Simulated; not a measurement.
System: zincblende BP, space group F-43m (No. 216), 2 atoms in the primitive cell, relaxed with r2SCAN; cubic a = 4.537 Å. Starting point: PBE, built-in PAW set, no spin polarisation, no spin-orbit coupling, 6×6×6 k mesh, 420 eV cutoff, fixed occupations. Many-body step: G0W0 with empty bands 69, screening cutoff 120 eV and frequency treatment contour deformation.

In PBE the smallest gap over these k points is 1.33 eV, with direct gaps of 3.40 eV at Γ, 5.45 eV at X and 5.54 eV at L.

Question: What does G0W0 give?

Answer: Over the k points that were corrected, the smallest gap goes from 1.33 eV in PBE (Γ to X) to 1.94 eV in G0W0 (Γ to X), a change of +0.61 eV (+46 %). Counted from the valence top, the lowest empty level moves by +0.87 eV at Γ, +0.61 eV at X and +0.79 eV at L; over the 7 points that were corrected the shifts run from +0.61 to +0.87 eV: a spread of 0.26 eV on a mean of 0.76 eV, so one scissor shift describes this level only roughly. The top filled level also moves against the valence top, by −0.21 eV at X. Down to 4.1 eV under the top, the filled levels drop by about 0.05 eV more for each eV of depth, so the valence band is stretched by about 5 %.

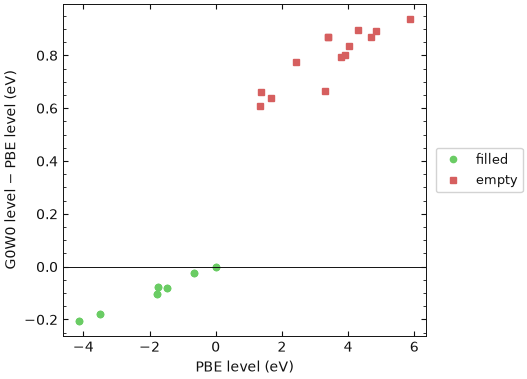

Change of each level from PBE to G0W0 against its PBE energy, both sets counted from their own valence top.

| k point | PBE direct gap (eV) | G0W0 direct gap (eV) |
| --- | --- | --- |
| Γ | 3.40 | 4.27 |
| X | 5.45 | 6.26 |
| L | 5.54 | 6.43 |

The k mesh is thin for GW. Bands, cutoffs and mesh are finite, so these values aren't at the basis limit.

The run behind this (2 atoms in its input) took 8.8 s on 2 threads of Arm Neoverse V1. Launch command: `dft run input.yaml --threads 2 --pin off --max-ram 2211MiB --backend cpu --events-out ev --progress --plain --runs-dir out`. The host was shared, so the time is rough. The program was a development build.
